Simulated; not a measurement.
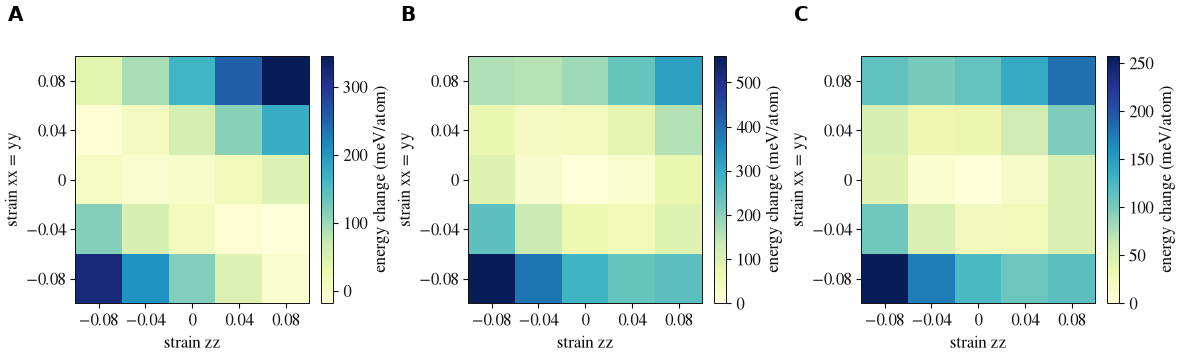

Each panel shows the map of the energy change over strain zz and strain xx = yy for one of these solids: CaF₂, Fm-3m (No. 225), 13.6 Å³/atom; SiC, F-43m (No. 216), 10.3 Å³/atom; Ti, Im-3m (No. 229), 17.7 Å³/atom.

Computed with an electronic-structure code: biaxial strain in the xy plane and strain along z of a crystal, fractional coordinates fixed, by plane-wave density functional theory with PAW datasets, free energies less that of the undisturbed cell, pressure positive in compression. Level: r2SCAN, no spin polarisation.

Q: Match the panels to the solids.

A: A is Ti (energy change from −18 meV/atom to 345 meV/atom); B is SiC (energy change from 0 meV/atom to 560 meV/atom); C is CaF₂ (energy change from 0 meV/atom to 257 meV/atom).

For CaF₂, limits of the calculation: reference crystal is not relaxed.

For SiC, limits of the calculation: reference crystal is not relaxed.

For Ti, limits of the calculation: reference crystal is not relaxed.

Cost: 75 of the runs behind this (r2SCAN single point) took 1.6 to 44 s of wall time each (median 12 s), on one thread of various AMD EPYC, Arm Neoverse and Intel Xeon processors. The hosts were shared, so the times are rough. The program was a development build.
